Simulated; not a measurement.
Run report: Ge, geometry relaxation (part 2 of 2)

Continued. System: Ge (slab, 4 atoms in the cell). Method: DFT LDA, scalar-relativistic, plane waves, PAW, PAW set soft_1, no spin polarisation; cutoff 420 eV, 9×9×1 k-mesh, Gaussian smearing of 0.1 eV. The structure derives from an entry of the Crystallography Open Database. The input holds or restrains some coordinates.

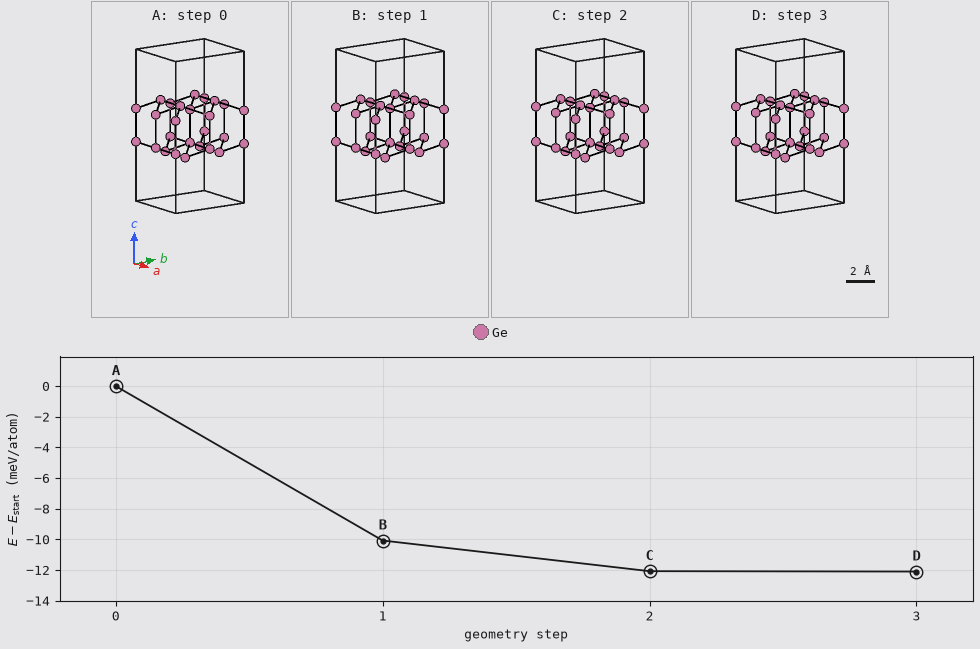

Fig. 1: Frames of the restrained relaxation (ball-and-stick view of the 2 × 2 repeat of the cell, with the vacuum cut short, seen slightly off an axis) above the curves, on which the letters mark them (the first geometry is step 0 here and step 1 in the log).

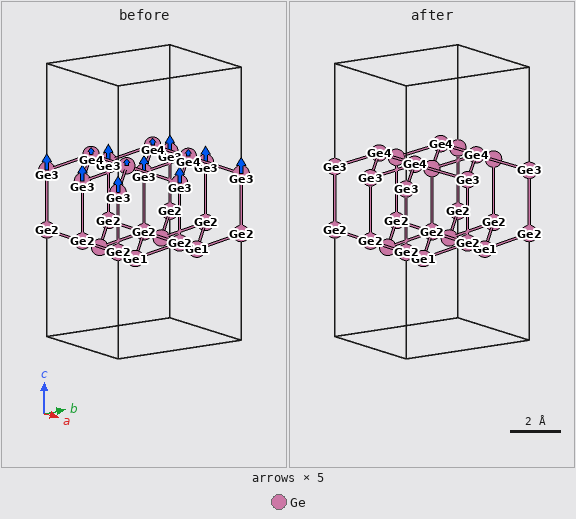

Fig. 2: Before (left) and after (right) the restrained relaxation, at one scale (ball-and-stick view of the 2 × 2 repeat of the cell, with the vacuum cut short, seen slightly off an axis). The blue arrows give the displacements, magnified 5 times. Ge3 moves most: 0.14 Å. The lattice vectors keep their values. Among the contacts that change: Ge2–Ge3 2.434 → 2.575 Å, Ge3–Ge4 2.434 → 2.409 Å. Over 3 geometry steps the energy falls by 12.1 meV per atom. Largest force component left free by the constraints: 0.85 eV/Å at the start, 0.0016 eV/Å at the end. (Atoms are counted from 1 in the order of the input.)

```
SCF converged after 5 iterations
Free energy (F): -16861.104045 eV
Harris-Foulkes:  -16861.104045 eV  (|F-HF|=2.08e-8)
Internal energy: -16861.102166 eV  (E = F + TS)
E sigma→0 (E₀):  -16861.103106 eV
Entropy (-TS):   -0.001880 eV (-0.470 meV/atom)
Fermi energy:    -0.203917 eV
Dipole field:    D = 0.004593 V/Å  (p = 0.006271 e·Å, saw-weighted, corrected)
Work function:   Φ+ = 4.7957 eV   Φ− = 4.8786 eV
Levels:          The Fermi level and band energies are counted from a zero that moves with the ramp; work functions are not
--- Per-component energies (eV) ---
  E_band       = -1067.283348
  E_kinetic    = 370.698003
  E_local      = -36337.365060  (includes V_loc(G=0)·N_el)
  E_nonlocal   = 878.549670
  E_hartree    = 17725.535969
  E_xc         = -284.598860
  E_vxc        = -260.836003  (∫ρ·V_xc dr)
  E_paw        = -7731.447780  (= ΣΔE_a)
  E_vpaw       = -1169.375800  (= ΣTr[D̂ρ^β])
  E_aug_tail   = 0.000061  (compensation charges beyond the density's cutoff)
  E_efield     = 0.000014  (sawtooth field / dipole correction)
  E_vefield    = -0.012940  (∫n·V_field dr)
  E_ewald      = 8509.892511
  E_core_change = 7.633306  (= ΣΔE_core)
  E_smearing   = -0.001880  (= −TS)
  E_closure    = -0.000000  (closes the sum)
  Σ components = -16861.104045   (vs F -16861.104045, Δ=0.00e0)
--- Forces (eV/Å), atoms counted from 1 ---
  atom   1  Ge     0.00000000     0.00000000     0.29933847
  atom   2  Ge    -0.00000000    -0.00000000    -0.30078146
  atom   3  Ge     0.00000000     0.00000000    -0.00030715
  atom   4  Ge     0.00000000    -0.00000000     0.00158557
  max |Σ_I F_I| component: 1.65e-4 eV/Å
--- Band table (eV; the first three rows and the last of 12) ---
  k-point 0: bands = ["-24.8280", "-24.8280", "-24.8032", "-24.7678", "-24.7678", "-24.6846", "-24.6846", "-24.6509", "-24.6199", "-24.6199", "-24.5953", "-24.5472", "-24.5472", "-24.5143", "-24.5143", "-24.5026", "-24.4069", "-24.4069", "-24.3719", "-24.3719", "-12.1254", "-11.1645", "-5.5856", "-2.3692", "-0.7877", "-0.7877", "-0.1287", "-0.1287", "0.4428", "1.0183", "1.5384", "3.5503", "3.5503", "4.0194"]
  k-point 1: bands = ["-24.8349", "-24.8318", "-24.8039", "-24.7618", "-24.7600", "-24.6863", "-24.6852", "-24.6486", "-24.6188", "-24.6149", "-24.5940", "-24.5588", "-24.5572", "-24.5071", "-24.5033", "-24.4992", "-24.4168", "-24.4160", "-24.3680", "-24.3635", "-11.9879", "-11.0253", "-5.5985", "-2.7460", "-2.0266", "-1.0868", "-1.0736", "-0.3819", "1.3043", "1.6997", "2.0867", "3.4108", "3.9407", "3.9678"]
  k-point 2: bands = ["-24.8443", "-24.8384", "-24.8074", "-24.7501", "-24.7480", "-24.6889", "-24.6844", "-24.6450", "-24.6159", "-24.6043", "-24.5943", "-24.5761", "-24.5683", "-24.5007", "-24.4879", "-24.4867", "-24.4339", "-24.4312", "-24.3657", "-24.3503", "-11.5824", "-10.6148", "-5.8874", "-4.1875", "-3.1452", "-1.6538", "-1.2203", "-0.9068", "0.8534", "1.9395", "2.2183", "4.1562", "4.7463", "4.7993"]
  k-point 11: bands = ["-24.8668", "-24.8468", "-24.8134", "-24.7340", "-24.7113", "-24.6916", "-24.6730", "-24.6574", "-24.6166", "-24.5994", "-24.5905", "-24.5608", "-24.5591", "-24.5533", "-24.4733", "-24.4490", "-24.4364", "-24.4332", "-24.4278", "-24.3090", "-9.4508", "-8.5036", "-8.2826", "-7.7949", "-4.0828", "-3.8395", "-2.3041", "-0.3176", "-0.3062", "2.6427", "4.0881", "4.1149", "6.2318", "6.2897"]
--- Relaxed structure (4 steps of the walk, 4 accepted, 0 SCFs on fresh bases) ---
  F+E_penalty+E_count = -16861.10404534 eV   max|allowed force component| = 1.586e-3 eV/Å
  atoms:
    - { symbol: Ge, position: [0.3333333333333333, 0.6666666666666667, 0.3876631434] }
    - { symbol: Ge, position: [0.0, 0.0, 0.4325978861] }
    - { symbol: Ge, position: [3.923410492279613e-18, -3.729814118307832e-33, 0.5751814296415677] }
    - { symbol: Ge, position: [0.6666666666666667, 0.3333333333333333, 0.6157282346106263] }
```

### Trajectory as extended XYZ (Å, eV, eV/Å), 4 frames, from step=1 to step=4
```
4
Lattice="3.9749 0.0000 0.0000 -1.9875 3.4424 0.0000 0.0000 0.0000 18.0569" Properties=species:S:1:pos:R:3:forces:R:3 step=1 energy=-16861.05567
Ge    0.0000    2.2949    7.0000    0.0000   0.0000   0.2205
Ge    0.0000    0.0000    7.8114    0.0000   0.0000  -0.8515
Ge    0.0000    0.0000   10.2455    0.0000   0.0000   0.8515
Ge    1.9875    1.1475   11.0569    0.0000   0.0000  -0.2205
4
Lattice="3.9749 0.0000 0.0000 -1.9875 3.4424 0.0000 0.0000 0.0000 18.0569" Properties=species:S:1:pos:R:3:forces:R:3 step=2 energy=-16861.09595
Ge    0.0000    2.2949    7.0000    0.0000   0.0000   0.2651
Ge    0.0000    0.0000    7.8114    0.0000   0.0000  -0.4973
Ge    0.0000    0.0000   10.3241    0.0000   0.0000   0.3103
Ge    1.9875    1.1475   11.0871    0.0000   0.0000  -0.0767
4
Lattice="3.9749 0.0000 0.0000 -1.9875 3.4424 0.0000 0.0000 0.0000 18.0569" Properties=species:S:1:pos:R:3:forces:R:3 step=3 energy=-16861.10395
Ge    0.0000    2.2949    7.0000    0.0000   0.0000   0.2960
Ge    0.0000    0.0000    7.8114    0.0000   0.0000  -0.3188
Ge    0.0000    0.0000   10.3793    0.0000   0.0000   0.0334
Ge    1.9875    1.1475   11.1156    0.0000   0.0000  -0.0110
4
Lattice="3.9749 0.0000 0.0000 -1.9875 3.4424 0.0000 0.0000 0.0000 18.0569" Properties=species:S:1:pos:R:3:forces:R:3 step=4 energy=-16861.10405
Ge    0.0000    2.2949    7.0000    0.0000   0.0000   0.2993
Ge    0.0000    0.0000    7.8114    0.0000   0.0000  -0.3008
Ge    0.0000    0.0000   10.3860    0.0000   0.0000  -0.0003
Ge    1.9875    1.1475   11.1182    0.0000   0.0000   0.0016
```

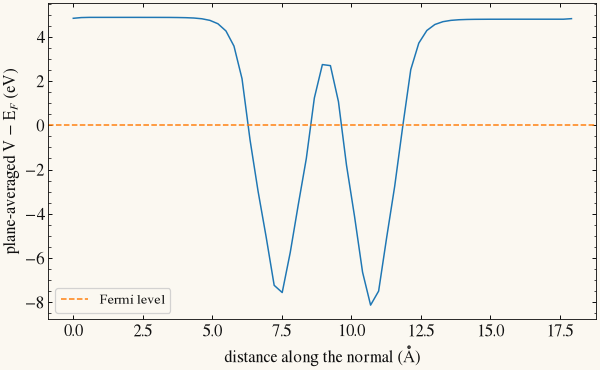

Fig. 3: Plane average of the electrostatic potential energy of an electron across the cell, from the Fermi level. The vacuum level lies 4.80 eV above the Fermi level on the upper side and 4.88 eV on the lower.

This output came from the following input.

### Input
```yaml
crystal:
  lattice:
    - [3.9749475856, 0.0, 0.0]
    - [-1.9874737928, 3.4424055879, 0.0]
    - [0.0, 0.0, 18.0569138913]
  atoms:
    - { symbol: Ge, position: [0.3333333333, 0.6666666667, 0.3876631434] }
    - { symbol: Ge, position: [0.0, 0.0, 0.4325978861] }
    - { symbol: Ge, position: [0.0, 0.0, 0.5674021139] }
    - { symbol: Ge, position: [0.6666666667, 0.3333333333, 0.6123368566] }
basis:
  ecutwfc: 420
kpoints:
  mp_grid: { grid: [9, 9, 1] }
hamiltonian:
  xc: lda
  pseudopotentials: { kind: paw, paw: { folder: soft_1 } }
scf:
  occupations: { method: gaussian, width: 0.1 }
output:
  forces: true
  eigenvalues: true
relax:
  adjacent_minimum: "off"
  f_tol: 0.03
  max_steps: 50
  constraints: [{ sites: [0, 1] }]
efield:
  axis: 3
  dipole_correction: true
  ramp_width: 0.04
```

Run as:
```bash
dft run input.yaml --threads 2 --pin off --max-ram 6144MiB --backend cpu --events-out ev --progress --plain --runs-dir out
```

### Results in brief

```tsv
quantity	value
outcome	converged under the restraints of the input
electrons treated	56
free energy	−16861.1040 eV
work function, top face	4.80 eV
work function, bottom face	4.88 eV
Fermi energy	−0.204 eV
gap on the k-point mesh	none (metallic)
final volume	247.08 Å³
work function (upper face)	4.80 eV
largest force (length of the vector) at the end, held atoms and coordinates included	0.301 eV/Å
hardware	2 threads of Arm Neoverse V1, 24 GiB of memory available, shared host
wall time	19 s (CPU time 36 s)
peak memory	0.43 GiB
```

### Remarks

Warnings of the run: the PAW datasets were made with another functional.
